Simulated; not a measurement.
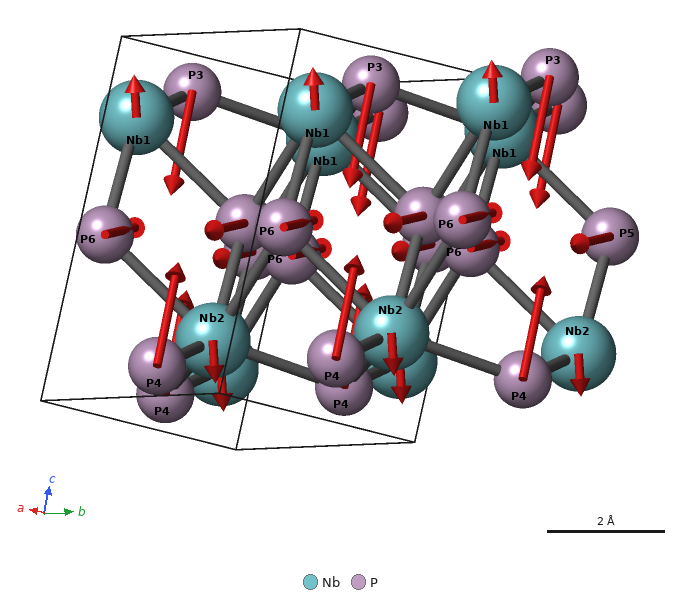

A relaxation of a crystal of NbP$_{2}$ (set up in C2/m). The starting structure is drawn; red arrows show the displacements (the part carried along by the change of the cell is left out), magnified 100 times.

Style: ball-and-stick. Shown: the conventional cell (2 times the calculation's cell), repeated 1 × 2 × 1 with one cell outlined, from a free direction. Lengths and directions refer to the drawn axes.

All numbers below come from an electronic-structure code, DFT PBEsol, scalar-relativistic, plane waves, PAW. Settings: plane-wave cutoff 420 eV; k-point mesh 12 × 12 × 6; occupations gaussian; smearing width 0.1 eV; no spin polarisation; cell and atoms relaxed; force threshold 0.005 eV/Å; at most 80 steps.

Describe the change and its energy.

The largest moves relative to the cell, 0.021 Å, are those of P3 and P4. P3 goes along −c. Largest moves by element: P 0.021 Å, Nb 0.007 Å. Cell: a 8.888 → 8.818 Å (−0.8 %), b 3.304 → 3.240 Å (−1.9 %), c 7.578 → 7.495 Å (−1.1 %), β 119.1° → 118.9°. Volume −3.6 %. Near-neighbour distances that change, for instance: Nb1–Nb1 3.304 → 3.240 Å, Nb1–P3 2.626 → 2.588 Å, Nb1–Nb2 2.992 → 2.955 Å, Nb1–P5 2.587 → 2.557 Å. The space group stays C2/m (No. 12). After 5 accepted moves (7 points after the start) the energy has fallen by 12.0 meV per atom. The largest force component goes from 0.32 to 0.001 eV/Å. Pressure: −5.49 GPa at the start and −0.01 GPa at the end. The line search rejected the trial step at point 1 of the run, counted from 0. The SCF was repeated once at an unchanged geometry on a basis and grid sized afresh for the cell, which shifted the energy by 0.1 meV per atom at most. Cost: 2.6 min on 2 threads of Intel(R) Xeon(R) Platinum 8259CL CPU @ 2.50GHz (Skylake/Cascade Lake), on a shared host, peak memory 0.84 GiB.
